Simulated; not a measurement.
Structure data:

```
Ga P
1.0
     3.70215    0.00000    0.00000
    -1.85108    3.20616    0.00000
     0.00000    0.00000    6.12324
Ga P
2 2
Direct
  0.66667 0.33333 0.50062
  0.33333 0.66667 0.00062
  0.66667 0.33333 0.87338
  0.33333 0.66667 0.37338
```

**What crystal do these data define?**

The material is GaP. The atoms follow space group P6_3mc (No. 186); the Bravais lattice is primitive hexagonal. Among the common structure types it is wurtzite. The cell holds 4 atoms (2 Ga, 2 P), Z = 2. Around each Ga lie four P in a tetrahedral arrangement at 2.28 Å. P is linked to four Ga in a tetrahedral arrangement at 2.28 Å. The bonds build a three-dimensional framework.

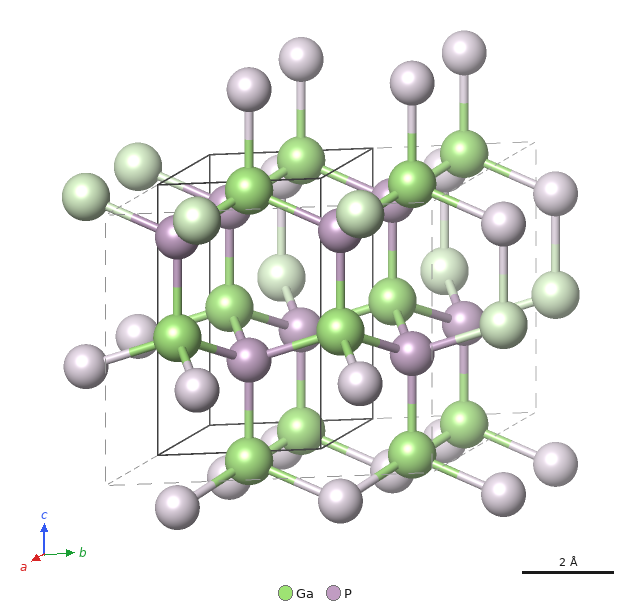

Ball-and-stick representation of a periodic structure, projected slightly off an axis. The conventional unit cell (solid box) is repeated to 2×2×1 cells. Bonded atoms from the next cells complete the picture, in fainter colours. Colours: gallium green, phosphorus pink.

It goes back to a structure listed in the Materials Project. It was relaxed with DFT r2SCAN, scalar-relativistic, plane waves, PAW under a constraint or pressure on the cell, so some stress remains.

At this level of theory the cell isn't at rest (compressed, at 12 GPa), so its distances can differ from those at equilibrium, the more so the softer the solid.

The run behind this (4 atoms in its input) took 91 s on one thread of Arm Neoverse V1, with a peak memory of 0.51 GiB. The command was `dft run input.yaml --threads 1 --pin off --max-ram 2560MiB --backend cpu --events-out ev --progress --plain --runs-dir out`. The host was shared with other jobs. The program was a development build.
